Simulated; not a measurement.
Geometry relaxation of Ni$_{3}$Si (part 1 of 2)

System: Ni$_{3}$Si (8 atoms in the cell).
Method: DFT PBE, scalar-relativistic, plane waves, PAW, no spin polarisation.

The structure comes from a database or a generator, so it may or may not be a known phase. Figures and captions count atoms from 1; the log counts them from 0 in places.

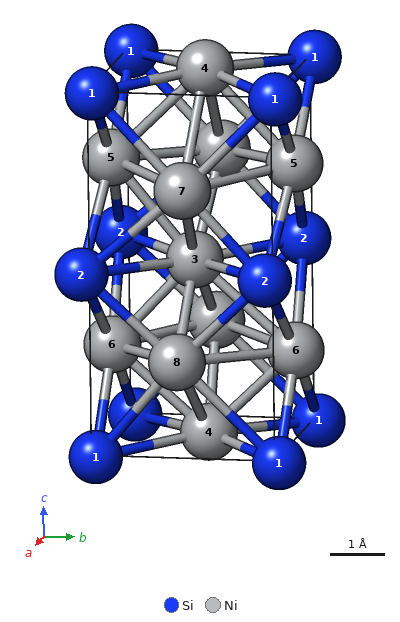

**Figure 1.** The input geometry (ball-and-stick view of the cell of the calculation, set on other vectors, seen slightly off an axis; atoms are numbered from 1 in the order of the input). An atom can appear more than once, as a periodic image.

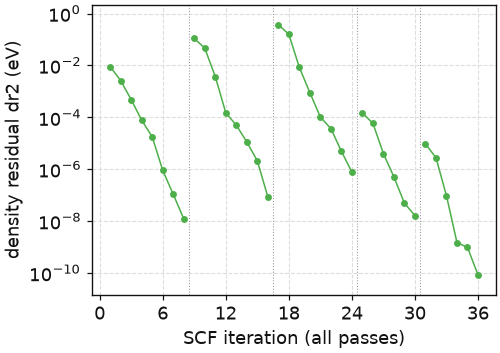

**Figure 2.** Convergence of the self-consistent field: density residual dr2 against the SCF iteration. The dotted lines part the SCF passes of the relaxation: geometry steps, rejected trials and re-solves on a re-selected basis. The 5 passes take 6 to 8 iterations each, 36 in all.

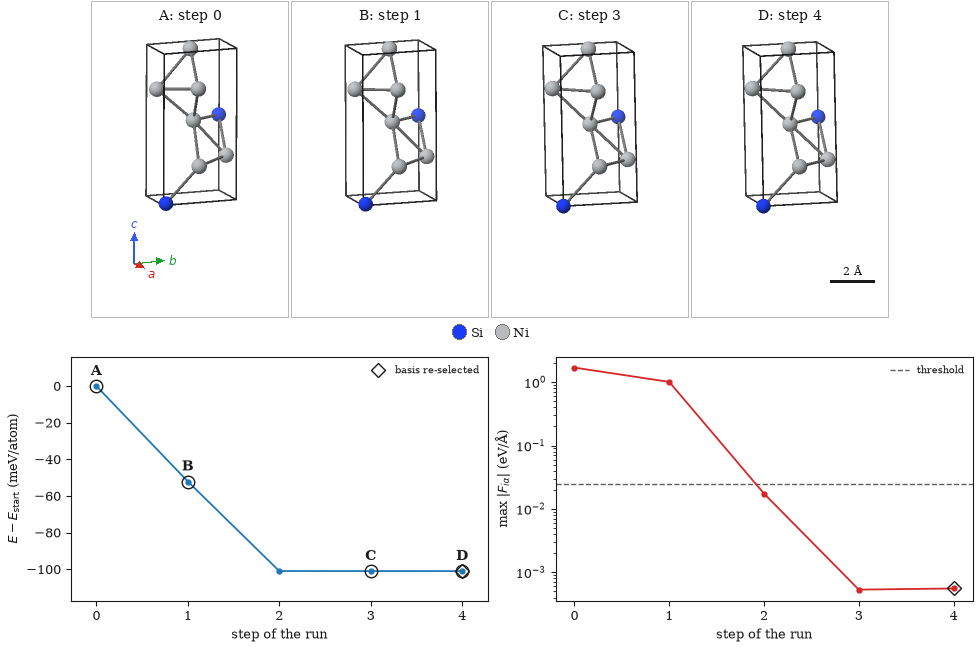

**Figure 3.** Frames of the relaxation (ball-and-stick view of the cell of the calculation, seen slightly off an axis) above the curves, on which the letters mark them (the first geometry is step 0 here and step 1 in the log).

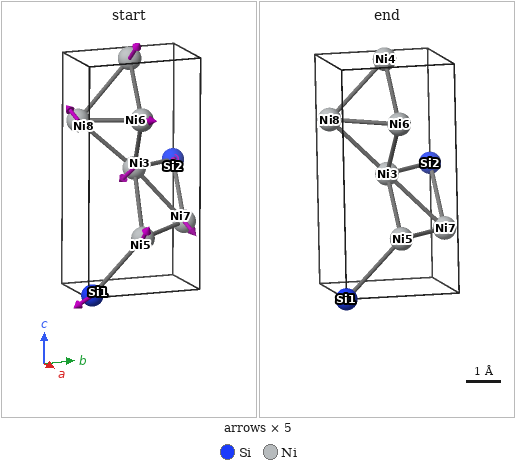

**Figure 4.** Before (left) and after (right) the relaxation, at one scale (ball-and-stick view of the cell of the calculation, seen slightly off an axis). The pink arrows give the displacements (without the part carried along by the change of the cell), magnified 5 times. After 3 geometry steps the energy has fallen by 101 meV per atom. Largest force component: 1.7 eV/Å at the start, 0.00056 eV/Å at the end. Pressure: 6.45 GPa at the start and 0.10 GPa at the end. The largest moves relative to the cell, 0.18 Å, are those of Ni3 and Ni4. Largest moves by element: Ni 0.18 Å, Si 0.16 Å. The volume changes by +0.5 %, with a 3.508 → 3.506 Å (0.0 %), b 3.459 → 3.505 Å (+1.3 %), c 7.081 → 7.013 Å (−0.9 %), α 87.2° → 90.0°, β 88.9° → 90.0°. Among the contacts that change: Ni3–Ni5 2.790 → 2.480 Å, Si1–Ni6 2.733 → 2.479 Å, Ni6–Ni8 2.260 → 2.479 Å, Si1–Ni8 2.690 → 2.480 Å. The space group (tolerance 0.01 Å) goes from P1 (No. 1) to Pm-3m (No. 221). A last SCF at the same geometry on a re-selected plane-wave basis shifts the energy by next to nothing (0.0 meV per atom). (Atoms are counted from 1 in the order of the input.)

The input and output of the run follow.

The input
```yaml
crystal:
  lattice:
    - [0.0330255434, 3.5074136927, 0.0017912463]
    - [0.0846800651, 0.0017912463, 3.458282519]
    - [7.0781959617, 0.0660510869, 0.1693601302]
  atoms:
    - { symbol: Si, position: [-0.0164524398, 0.0379888674, 0.0092238646] }
    - { symbol: Si, position: [0.0400132711, -0.0132979283, 0.5023830986] }
    - { symbol: Ni, position: [0.5366169199, 0.5187702074, 0.5144303397] }
    - { symbol: Ni, position: [0.4627187827, 0.4906048154, -0.0159270614] }
    - { symbol: Ni, position: [-0.0188933764, 0.492615507, 0.238519657] }
    - { symbol: Ni, position: [0.9822418448, 0.4766879647, 0.7504793282] }
    - { symbol: Ni, position: [0.4835695568, 0.9827240131, 0.262519653] }
    - { symbol: Ni, position: [0.5301854409, 1.0139065532, 0.7383711203] }
basis:
  ecutwfc: 420
kpoints:
  mp_grid: { grid: [6, 6, 4] }
hamiltonian:
  xc: pbe
scf:
  occupations: { method: gaussian, width: 0.2 }
  lower_state_search: "off"
output:
  forces: true
  stress: true
  eigenvalues: true
relax:
  adjacent_minimum: "off"
  f_tol: 0.025
  max_steps: 60
  cell: { stress_tol: 0.25 }
```

Command:
```bash
dft run input.yaml --threads 1 --pin off --max-ram 2560MiB --backend cpu --events-out ev --progress --plain --runs-dir out
```

The program's output
```
Engine: dft, x86_64-unknown-linux-gnu
Pseudopotentials: kind: paw
Pseudopotential: Si, paw, valence charge 4, recommended cutoff 420 eV (normal), Si.paw
Pseudopotential: Ni, paw, valence charge 18, recommended cutoff 420 eV (normal), Ni.paw
Functional definition: PBE
  parameter kappa = 0.804
  parameter beta = 0.06672455060314922
  exchange = pbe_x(kappa = kappa, mu = beta*pi^2/3)
  correlation = pbe_c(beta = beta)
Crystal: 8 atoms, lattice volume = 85.798 Å³
Basis set: ecut = 420 eV, 1663 PW (Γ), exchange–correlation on 48×48×96 points (8 copies of the dense FFT grid, shifted against one another)
Bands: 70, of which v1, the nominal top of the filled ones, is band 58 counted from 1 (57 counted from 0)
Symmetry: 1 space group operations
Space group: P1 (ITA 1), of the structure as read, at distance tolerance 4.4e-5 Å
k-points: 76 of 144 (time reversal used)
Non-local potential: Si, projectors of the file, l = 0: 2, l = 1: 2, l = 2: 2
Non-local potential: Ni, projectors of the file, l = 0: 3, l = 1: 2, l = 2: 3, l = 3: 1
PAW form: soft (Blöchl's): semilocal exchange-correlation on the pseudo side does not see the compensation charge
PAW one-centre angular grid: Si, 110 points (default); XC on 64 Gauss nodes
PAW one-centre angular grid: Ni, 590 points (default); XC on 64 Gauss nodes
Initial density: superposition of atomic densities (neutral atoms: chi_scale 0, normalization atom), corrected by the library's trained network
Initial wavefunctions: pseudopotential atomic-orbital guess
Functional: x = pbe(κ = 0.804, μ = 0.2195149727645171), c = pbe(β = 0.06672455060314922)
SCF iter   1: F=—  HF=-36312.828741 eV  |F-HF|=—  |Δ(HF+E_count)|=         —  Δρ=4.49e-3  dr2=9.04e-3  ethr=1.77e-3  ⟨swp⟩=5.2  Hψ=18128  notcnv=0
preconditioner: auto → Kerker (q_TF=auto, 2.869 Å⁻¹)  [metal: Δε(μ)=0.017 eV  Ē_g=7.406 eV  σ=0.200 eV  W_gap=0.05  n_scr=38 (ndim 8)  ℏωp=33.1 eV  f_vac=0.000  D(μ)=3.69/eV (n_scr^D=38)]
SCF iter   2: F=—  HF=-36312.827613 eV  |F-HF|=—  |Δ(HF+E_count)|=   1.13e-3  Δρ=2.22e-3  dr2=2.60e-3  ethr=7.79e-6  ⟨swp⟩=2.0  Hψ=9407  notcnv=0
SCF iter   3: F=—  HF=-36312.827323 eV  |F-HF|=—  |Δ(HF+E_count)|=   2.90e-4  Δρ=6.91e-4  dr2=4.82e-4  ethr=2.25e-6  ⟨swp⟩=2.5  Hψ=7349  notcnv=0
SCF iter   4: F=—  HF=-36312.827249 eV  |F-HF|=—  |Δ(HF+E_count)|=   7.33e-5  Δρ=2.09e-4  dr2=7.78e-5  ethr=4.16e-7  ⟨swp⟩=2.5  Hψ=7754  notcnv=0
SCF iter   5: F=—  HF=-36312.827271 eV  |F-HF|=—  |Δ(HF+E_count)|=   2.18e-5  Δρ=1.35e-4  dr2=1.78e-5  ethr=6.71e-8  ⟨swp⟩=2.1  Hψ=7605  notcnv=0
SCF iter   6: F=—  HF=-36312.827269 eV  |F-HF|=—  |Δ(HF+E_count)|=   2.53e-6  Δρ=4.32e-5  dr2=9.11e-7  ethr=1.54e-8  ⟨swp⟩=2.1  Hψ=7479  notcnv=0
SCF iter   7: F=—  HF=-36312.827269 eV  |F-HF|=—  |Δ(HF+E_count)|=   4.75e-9  Δρ=1.05e-5  dr2=1.09e-7  ethr=7.85e-10  ⟨swp⟩=2.1  Hψ=8466  notcnv=0
SCF iter   8: F=-36312.827269 eV  HF=-36312.827269 eV  |F-HF|=1.53e-8  |Δ(HF+E_count)|=   1.32e-8  Δρ=3.82e-6  dr2=1.24e-8  ethr=8.62e-11  ⟨swp⟩=8.2  Hψ=23218  notcnv=0
SCF 1 converged in 8 iterations: F = -36312.827269 eV  dr2 = 1.24e-8
  greatest PAW one-centre occupation: 1.001 electrons in one spin orbital (limit 2), on the Ni atom at site 7 (counted from 0), in its partial waves of l = 1
relax step   1: F+E_penalty+E_count = -36312.82726864 eV  Δ(F+E_penalty+E_count) = +0.000e0 eV  max|allowed force component| = 1.697e0 eV/Å  Δτ_max = 0.0000 Å  P = +6.453 GPa  Ω = 85.798 Å³  (8 SCF iters, dr2 threshold 1.00e-7 eV, accepted)
Crystal: 8 atoms, lattice volume = 85.960 Å³
Basis set: ecut = 420 eV, 1671 PW (Γ), exchange–correlation on 48×48×96 points (8 copies of the dense FFT grid, shifted against one another)
Initial density: handed on by an earlier stage of this run
Initial wavefunctions: those handed on with the density
iter 1 solved again at ethr=9.58e-5 eV; its pass at ethr=3.10e-3 eV (dr2=1.11e-1 eV) is discarded
SCF iter   1: F=—  HF=-36313.259898 eV  |F-HF|=—  |Δ(HF+E_count)|=         —  Δρ=9.50e-3  dr2=1.11e-1  ethr=9.58e-5  ⟨swp⟩=1.7  Hψ=24668  notcnv=0
preconditioner: auto → Kerker (q_TF=auto, 2.868 Å⁻¹)  [metal: Δε(μ)=0.008 eV  Ē_g=7.377 eV  σ=0.200 eV  W_gap=0.02  n_scr=38 (ndim 8)  ℏωp=33.0 eV  f_vac=0.000  D(μ)=3.71/eV (n_scr^D=38)]
SCF iter   2: F=—  HF=-36313.251254 eV  |F-HF|=—  |Δ(HF+E_count)|=   8.64e-3  Δρ=5.22e-3  dr2=4.65e-2  ethr=9.54e-5  ⟨swp⟩=1.0  Hψ=5320  notcnv=0
SCF iter   3: F=—  HF=-36313.244126 eV  |F-HF|=—  |Δ(HF+E_count)|=   7.13e-3  Δρ=1.30e-3  dr2=3.75e-3  ethr=4.01e-5  ⟨swp⟩=2.8  Hψ=8419  notcnv=0
SCF iter   4: F=—  HF=-36313.243878 eV  |F-HF|=—  |Δ(HF+E_count)|=   2.48e-4  Δρ=4.58e-4  dr2=1.50e-4  ethr=3.24e-6  ⟨swp⟩=1.1  Hψ=5443  notcnv=0
SCF iter   5: F=—  HF=-36313.243905 eV  |F-HF|=—  |Δ(HF+E_count)|=   2.71e-5  Δρ=1.65e-4  dr2=5.02e-5  ethr=1.29e-7  ⟨swp⟩=2.0  Hψ=8882  notcnv=0
SCF iter   6: F=—  HF=-36313.243902 eV  |F-HF|=—  |Δ(HF+E_count)|=   3.55e-6  Δρ=8.34e-5  dr2=1.13e-5  ethr=4.32e-8  ⟨swp⟩=1.4  Hψ=6135  notcnv=0
SCF iter   7: F=—  HF=-36313.243901 eV  |F-HF|=—  |Δ(HF+E_count)|=   6.21e-7  Δρ=4.83e-5  dr2=2.12e-6  ethr=9.72e-9  ⟨swp⟩=2.2  Hψ=8079  notcnv=0
SCF iter   8: F=-36313.243901 eV  HF=-36313.243901 eV  |F-HF|=9.74e-8  |Δ(HF+E_count)|=   2.54e-7  Δρ=9.34e-6  dr2=8.70e-8  ethr=6.90e-10  ⟨swp⟩=5.8  Hψ=22775  notcnv=0
SCF 2 converged in 8 iterations: F = -36313.243901 eV  dr2 = 8.70e-8
  greatest PAW one-centre occupation: 1.001 electrons in one spin orbital (limit 2), on the Ni atom at site 4 (counted from 0), in its partial waves of l = 1
relax step   2: F+E_penalty+E_count = -36313.24390084 eV  Δ(F+E_penalty+E_count) = -4.166e-1 eV  max|allowed force component| = 1.009e0 eV/Å  Δτ_max = 0.0625 Å  P = +3.443 GPa  Ω = 85.960 Å³  energy of the carried Pulay correction = -5.958e-5 eV  (8 SCF iters, dr2 threshold 8.00e-7 eV, accepted)
Crystal: 8 atoms, lattice volume = 86.310 Å³
Basis set: ecut = 420 eV, 1699 PW (Γ), exchange–correlation on 48×48×96 points (8 copies of the dense FFT grid, shifted against one another)
iter 1 solved again at ethr=3.21e-4 eV; its pass at ethr=3.10e-3 eV (dr2=3.72e-1 eV) is discarded
SCF iter   1: F=—  HF=-36313.731040 eV  |F-HF|=—  |Δ(HF+E_count)|=         —  Δρ=1.93e-2  dr2=3.74e-1  ethr=3.21e-4  ⟨swp⟩=1.8  Hψ=24363  notcnv=0
preconditioner: auto → Kerker (q_TF=auto, 2.866 Å⁻¹)  [metal: Δε(μ)=0.041 eV  Ē_g=7.348 eV  σ=0.200 eV  W_gap=0.11  n_scr=38 (ndim 8)  ℏωp=33.0 eV  f_vac=0.000  D(μ)=3.68/eV (n_scr^D=38)]
SCF iter   2: F=—  HF=-36313.677798 eV  |F-HF|=—  |Δ(HF+E_count)|=   5.32e-2  Δρ=1.10e-2  dr2=1.59e-1  ethr=3.21e-4  ⟨swp⟩=1.0  Hψ=5320  notcnv=0
SCF iter   3: F=—  HF=-36313.636756 eV  |F-HF|=—  |Δ(HF+E_count)|=   4.10e-2  Δρ=2.72e-3  dr2=8.45e-3  ethr=1.37e-4  ⟨swp⟩=2.1  Hψ=8449  notcnv=0
SCF iter   4: F=—  HF=-36313.635089 eV  |F-HF|=—  |Δ(HF+E_count)|=   1.67e-3  Δρ=1.11e-3  dr2=9.00e-4  ethr=7.28e-6  ⟨swp⟩=2.1  Hψ=8859  notcnv=0
SCF iter   5: F=—  HF=-36313.634980 eV  |F-HF|=—  |Δ(HF+E_count)|=   1.09e-4  Δρ=3.25e-4  dr2=1.03e-4  ethr=7.76e-7  ⟨swp⟩=2.5  Hψ=9189  notcnv=0
SCF iter   6: F=—  HF=-36313.634849 eV  |F-HF|=—  |Δ(HF+E_count)|=   1.31e-4  Δρ=1.25e-4  dr2=3.72e-5  ethr=8.88e-8  ⟨swp⟩=2.0  Hψ=7963  notcnv=0
SCF iter   7: F=—  HF=-36313.634847 eV  |F-HF|=—  |Δ(HF+E_count)|=   2.23e-6  Δρ=5.73e-5  dr2=4.97e-6  ethr=3.21e-8  ⟨swp⟩=1.1  Hψ=5380  notcnv=0
SCF iter   8: F=-36313.634845 eV  HF=-36313.634846 eV  |F-HF|=8.60e-7  |Δ(HF+E_count)|=   5.66e-7  Δρ=2.58e-5  dr2=7.76e-7  ethr=6.90e-10  ⟨swp⟩=7.5  Hψ=28022  notcnv=0
SCF 3 converged in 8 iterations: F = -36313.634845 eV  dr2 = 7.76e-7
  greatest PAW one-centre occupation: 1.001 electrons in one spin orbital (limit 2), on the Ni atom at site 5 (counted from 0), in its partial waves of l = 1
relax step   3: F+E_penalty+E_count = -36313.63484514 eV  Δ(F+E_penalty+E_count) = -3.909e-1 eV  max|allowed force component| = 1.746e-2 eV/Å  Δτ_max = 0.1300 Å  P = -0.154 GPa  Ω = 86.310 Å³  energy of the carried Pulay correction = -1.886e-4 eV  (8 SCF iters, dr2 threshold 8.00e-7 eV, accepted)
Crystal: 8 atoms, lattice volume = 86.208 Å³
iter 1 solved again at ethr=1.45e-7 eV; its pass at ethr=3.10e-3 eV (dr2=1.69e-4 eV) is discarded
SCF iter   1: F=—  HF=-36313.635280 eV  |F-HF|=—  |Δ(HF+E_count)|=         —  Δρ=4.47e-4  dr2=1.48e-4  ethr=1.45e-7  ⟨swp⟩=2.5  Hψ=22739  notcnv=0
preconditioner: auto → Kerker (q_TF=auto, 2.867 Å⁻¹)  [metal: Δε(μ)=0.079 eV  Ē_g=7.353 eV  σ=0.200 eV  W_gap=0.22  n_scr=38 (ndim 8)  ℏωp=33.0 eV  f_vac=0.000  D(μ)=3.74/eV (n_scr^D=38)]
SCF iter   2: F=—  HF=-36313.635134 eV  |F-HF|=—  |Δ(HF+E_count)|=   1.46e-4  Δρ=2.38e-4  dr2=5.88e-5  ethr=1.28e-7  ⟨swp⟩=1.0  Hψ=5320  notcnv=0
SCF iter   3: F=—  HF=-36313.635121 eV  |F-HF|=—  |Δ(HF+E_count)|=   1.31e-5  Δρ=4.81e-5  dr2=4.05e-6  ethr=5.07e-8  ⟨swp⟩=2.2  Hψ=7489  notcnv=0
SCF iter   4: F=—  HF=-36313.635120 eV  |F-HF|=—  |Δ(HF+E_count)|=   4.83e-7  Δρ=2.61e-5  dr2=5.07e-7  ethr=3.49e-9  ⟨swp⟩=2.2  Hψ=8530  notcnv=0
iter 5 did not close the SCF: its close was put off for the readings that it lacked (scf_convergence_deferred on its scf_iter line)
SCF iter   5: F=-36313.635120 eV  HF=-36313.635120 eV  |F-HF|=4.06e-8  |Δ(HF+E_count)|=   7.08e-8  Δρ=7.66e-6  dr2=4.94e-8  ethr=4.37e-10  ⟨swp⟩=2.2  Hψ=8622  notcnv=0
SCF iter   6: F=-36313.635120 eV  HF=-36313.635120 eV  |F-HF|=1.53e-8  |Δ(HF+E_count)|=   3.35e-9  Δρ=2.71e-6  dr2=1.64e-8  ethr=4.26e-11  ⟨swp⟩=2.7  Hψ=18765  notcnv=0
SCF 4 converged in 6 iterations: F = -36313.635120 eV  dr2 = 1.64e-8
```

A run of the PBE cell relaxation behind this (8 atoms in its input) took 3.8 min of wall time on one thread of Arm Neoverse V1, with a peak memory of 0.58 GiB. The host was shared, so the time is rough. The program was a development build.
